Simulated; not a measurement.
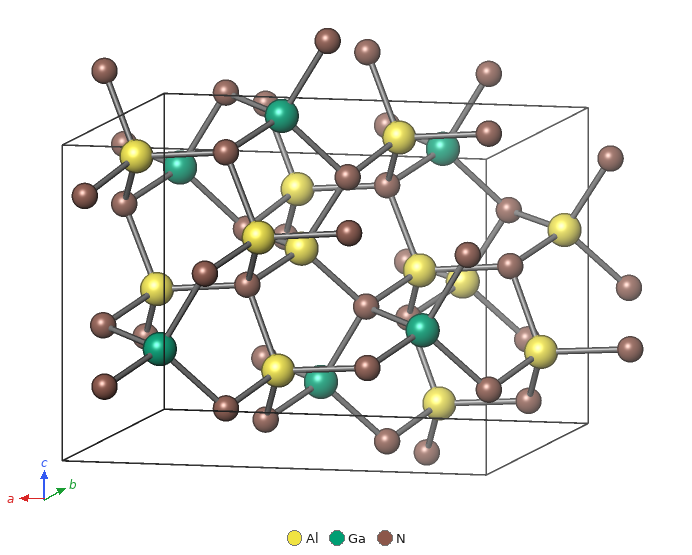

Ball-and-stick drawing of the structure, looking from a general direction. One conventional unit cell is framed, with atoms on its boundary repeated. Some atoms of the next cells are drawn as well.

Al2GaN3, space group Cm (No. 8), a = 11.93 Å, b = 3.26 Å, c = 7.23 Å, α = 90.00°, β = 105.59°, γ = 90.00°.

Theory: DFT r2SCAN, scalar-relativistic, plane waves, PAW. Numerical settings: plane-wave cutoff 500 eV, k-points about 0.25 Å⁻¹ apart, Gaussian smearing of 0.02 eV, no spin polarisation.

### Is the electronic structure metallic or gapped?

An insulator at this level, with a gap of 3.21 eV.

### What pressure does the calculation give for this cell?

The computed pressure is -9.5 GPa (stretched: it would shrink). The stress isn't hydrostatic: its largest component is 14.7 GPa in size.

It goes back to a structure listed in the Materials Project. Later steps of the study changed the cell or its atoms. The program was used for an electronic-structure calculation on it.

At this level of theory the run's own cell isn't at rest (stretched, at -10 GPa), so its distances can differ from those at equilibrium, the more so the softer the solid.

The run behind this (12 atoms in its input, 2 SCF iterations) took 96 s (wall time) on 2 threads of Arm Neoverse V2, with a peak memory of 1.1 GiB. The command was `dft run input.yaml --threads 2 --pin off --max-ram 5120MiB --backend cpu --events-out ev --progress --plain --runs-dir out`. The host was shared, so the time is rough. The program was a development build.
